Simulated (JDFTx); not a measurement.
**ZrS$_{2}$: wannier calculation**

The run: wannier calculation of ZrS$_{2}$ (P-3m1, 3 atoms in the cell). Method and program: Kohn-Sham DFT of a periodic cell, TPSS, SG15-PBE-1.2, no spin polarisation (JDFTx 1.7.0 (patched build)).

The structure derives from a Materials Project entry. The run did not end well.

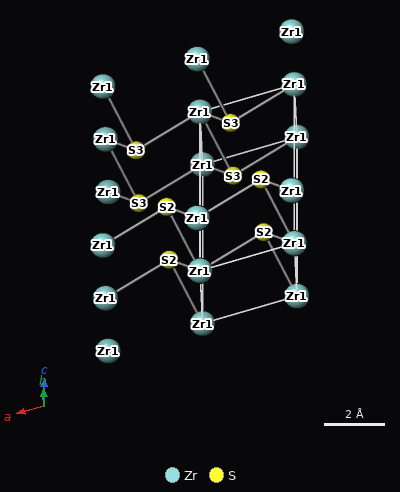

Figure 1. The structure as given in the input (ball-and-stick view of the cell of the calculation, repeated 2 × 2 × 1, seen at an oblique angle; atoms are numbered from 1 in the order of the input). An atom can appear more than once, as a periodic image.

### Input
```
lattice \
    6.9757020403    -3.4878510202     0.0000000000 \
    0.0000000000     6.0411351761     0.0000000000 \
    0.0000000000     0.0000000000    11.4159810467
coords-type Cartesian
ion Zr     0.0000000000     0.0000000000     0.0000000000 1
ion S     -0.0000000003     4.0274234510     2.7159757083 1
ion S      3.4878510205     2.0137117252     8.7000053383 1

ion-species pseudo/Zr.upf
ion-species pseudo/S.upf
elec-cutoff 40 320
elec-ex-corr mgga-TPSS
kpoint-folding 4 4 2
elec-smearing Fermi 0.0036749322
elec-n-bands 18
forces-output-coords Cartesian

wannier-initial-state run.$VAR
wannier-dump-name wannier.$VAR
wannier localizationMeasure FiniteDifference bStart 4 saveWfnsRealSpace no
wannier-minimize nIterations 1000 energyDiffThreshold 1e-6
wannier-center Gaussian 0.4790 0.7159 0.2564 1.2
wannier-center Gaussian 0.7619 0.4047 0.7956 1.2
wannier-center Gaussian 0.3167 0.5928 0.2021 1.2
wannier-center Gaussian 0.7085 0.2748 0.7408 1.2
wannier-center Gaussian 0.2927 0.7457 0.1976 1.2
wannier-center Gaussian 0.6068 0.4055 0.7094 1.2
wannier-center Gaussian 0.1801 0.5844 0.2588 1.2
wannier-center Gaussian 0.5701 0.2823 0.8179 1.2
```

Run as:
```bash
wannier -c 1 -i wannier.in -o wannier.out
```

### Output
```
*************** JDFTx 1.7.0 (patched build) ***************

Input parsed successfully to the following command list (including defaults):
[... the input with its defaults ...]

---------- Setting up symmetries ----------

Found 24 point-group symmetries of the bravais lattice
Found 12 space-group symmetries with basis
Applied RMS atom displacement 3.15935e-10 bohrs to make symmetries exact.

---------- Initializing the Grid ----------
R =
[       6.9757     -3.48785            0  ]
[            0      6.04114            0  ]
[            0            0       11.416  ]
unit cell volume = 481.083
G =
[   0.900724   0.520033         -0  ]
[          0    1.04007          0  ]
[          0         -0   0.550385  ]
Minimum fftbox size, Smin = [  60  60  92  ]
Chosen fftbox size, S = [  60  60  96  ]

---------- Initializing tighter grid for wavefunction operations ----------
R =
[       6.9757     -3.48785            0  ]
[            0      6.04114            0  ]
[            0            0       11.416  ]
unit cell volume = 481.083
G =
[   0.900724   0.520033         -0  ]
[          0    1.04007          0  ]
[          0         -0   0.550385  ]
Minimum fftbox size, Smin = [  40  40  68  ]
Chosen fftbox size, S = [  40  40  70  ]

---------- Exchange Correlation functional ----------
Initalized TPSS mGGA exchange.
Initalized TPSS mGGA correlation.

---------- Setting up pseudopotentials ----------
Width of ionic core gaussian charges (only for fluid interactions / plotting) set to 0

Reading pseudopotential file 'pseudo/Zr.upf':
  'Zr' pseudopotential, 'PBE' functional
  Generated using ONCVPSP code by D. R. Hamann
  12 valence electrons, 0 orbitals, 6 projectors, 602 radial grid points, with lMax = 2
  Core radius for overlap checks: 2.10 bohrs.

Reading pseudopotential file 'pseudo/S.upf':
  'S' pseudopotential, 'PBE' functional
  Generated using ONCVPSP code by D. R. Hamann
  6 valence electrons, 0 orbitals, 4 projectors, 602 radial grid points, with lMax = 1
  Core radius for overlap checks: 1.63 bohrs.

Initialized 2 species with 3 total atoms.

Folded 1 k-points by 4x4x2 to 32 k-points.

---------- Setting up k-points, bands, fillings ----------
Reduced to 8 k-points under symmetry.
Computing the number of bands and number of electrons
Reading initial fillings from 'run.fillings'.
nElectrons:  24.000000   nBands: 18   nStates: 8

----- Setting up reduced wavefunction bases (one per k-point) -----
average nbasis = 5816.594 , ideal nbasis = 5813.045

---------- Setting up ewald sum ----------
Optimum gaussian width for ewald sums = 2.602934 bohr.
Real space sum over 1521 unit cells with max indices [  6  6  4  ]
Reciprocal space sum over 2873 terms with max indices [  6  6  8  ]

---------- Allocating electronic variables ----------
Reading eigenvalues from 'run.eigenvals'.
Initializing wave functions:  reading from 'run.wfns'

----- Initializing Supercell corresponding to k-point mesh -----
Lattice vector linear combinations in supercell:
[   4   0   0  ]
[   0   4   0  ]
[   0   0   2  ]
Supercell lattice vectors:
[  27.9028  -13.9514  0  ]
[  0  24.1645  0  ]
[  0  0  22.832  ]

---------- Initializing Wannier Function solver ----------

---------- Initializing supercell grid for Wannier functions ----------
Setting up finite difference formula on k-mesh ... found a 8 neighbour formula.
nbasis = 8437 for k = [   0.000   0.000   0.000  ]

Computing initial overlaps ... done.
WannierMinimize: Iter:   0  Omega:  2.042835374167445e+02  |grad|_K:  2.874e+01
WannierMinimize: Iter:   1  Omega:  1.876804452950921e+02  |grad|_K:  2.511e+01  alpha:  9.045e-02  linmin:  2.438e-02
WannierMinimize: Iter:   2  Omega:  1.792577365790206e+02  |grad|_K:  1.220e+01  alpha:  1.000e+00  linmin: -1.810e-01
WannierMinimize: Iter:   3  Omega:  1.726011143389471e+02  |grad|_K:  9.171e+00  alpha:  1.000e+00  linmin: -6.781e-01
WannierMinimize: Iter:   4  Omega:  1.598470100555846e+02  |grad|_K:  7.554e+00  alpha:  1.000e+00  linmin: -2.838e-01
WannierMinimize: Iter:   5  Omega:  1.528343717651815e+02  |grad|_K:  1.043e+01  alpha:  1.000e+00  linmin:  7.314e-02
WannierMinimize: Iter:   6  Omega:  1.455860741149220e+02  |grad|_K:  7.380e+00  alpha:  1.000e+00  linmin: -1.742e-01
WannierMinimize: Iter:   7  Omega:  1.387637653196371e+02  |grad|_K:  6.240e+00  alpha:  1.000e+00  linmin: -3.956e-01
WannierMinimize: Iter:   8  Omega:  1.308799052533616e+02  |grad|_K:  7.737e+00  alpha:  1.000e+00  linmin: -7.800e-02
WannierMinimize: Iter:   9  Omega:  1.236286784327486e+02  |grad|_K:  1.039e+01  alpha:  1.000e+00  linmin: -5.339e-04
[... 27 further cycles ...]
WannierMinimize: Iter:  37  Omega:  5.304286375897378e+01  |grad|_K:  2.102e+01  alpha:  5.629e-01  linmin:  3.698e-02
WannierMinimize: Iter:  38  Omega:  5.302369414117298e+01  |grad|_K:  4.723e+00  alpha:  1.000e+00  linmin: -4.874e-02
WannierMinimize: Iter:  39  Omega:  5.302208138266420e+01  |grad|_K:  4.554e+00  alpha:  5.904e-02  linmin: -2.752e-01
WannierMinimize: Iter:  40  Omega:  5.302145414106657e+01  |grad|_K:  4.590e+00  alpha:  2.214e-02  linmin: -3.421e-01
WannierMinimize: Iter:  41  Omega:  5.301397771922103e+01  |grad|_K:  1.387e+01  alpha:  1.020e-01  linmin: -7.598e-02
WannierMinimize: Iter:  42  Omega:  5.301376471401500e+01  |grad|_K:  1.407e+01  alpha:  1.905e-03  linmin: -1.117e-01
WannierMinimize: Iter:  43  Omega:  5.300732674656864e+01  |grad|_K:  1.792e+01  alpha:  2.726e-02  linmin: -4.493e-02
WannierMinimize: Iter:  44  Omega:  5.300684280176610e+01  |grad|_K:  3.225e+01  alpha:  1.453e-02  linmin: -3.124e-02
WannierMinimize: Iter:  45  Omega:  5.300637439829687e+01  |grad|_K:  3.652e+01  alpha:  1.963e-02  linmin: -5.199e-02
WannierMinimize: Iter:  46  Omega:  5.300637439828952e+01  |grad|_K:  3.652e+01  alpha:  1.698e-06
WannierMinimize: Ended unconverged: the gradient foretells a decrease by 6.7e+02. (Stopping)

Optimum spread:
	Omega:  5.300637439828980e+01
	OmegaI: 3.790704470410525e+01

Centers in cartesian coords:
	[ -2.44318 1.62686 -1.97588 ] spread: 5.16057 bohr^2
	[ 0.977032 3.84345 2.7071 ] spread: 5.30571 bohr^2
	[ 2.51987 1.60409 -1.88077 ] spread: 5.72433 bohr^2
	[ 3.19958 -1.13521 1.80115 ] spread: 7.26653 bohr^2
	[ -0.0574952 -3.00165 -2.55021 ] spread: 7.07854 bohr^2
	[ -3.51557 1.82612 -2.80342 ] spread: 9.33585 bohr^2
	[ -0.200076 3.37746 1.8169 ] spread: 6.57558 bohr^2
	[ 2.95544 -2.05893 2.87952 ] spread: 6.55926 bohr^2
Dumping 'wannier.mlwfH' ... done. Relative discarded imaginary part: 5.005560e-03
Done!
```

### What the run reported

- outcome: not converged
- space group (tolerance 0.01 Å): P-3m1 (164)
- hardware: 1 thread of Arm Neoverse V2, 24 GiB of memory available, shared host
- wall time: 0.8 s
- peak memory: 0.06 GiB

### What went wrong

The run did not converge. Its last values are not results. Further notes kept with the run: WannierMinimize: none of the convergence criteria satisfied. Points of doubt noted for this run: coarse mesh; may be a local minimum; metagga forces on grid.
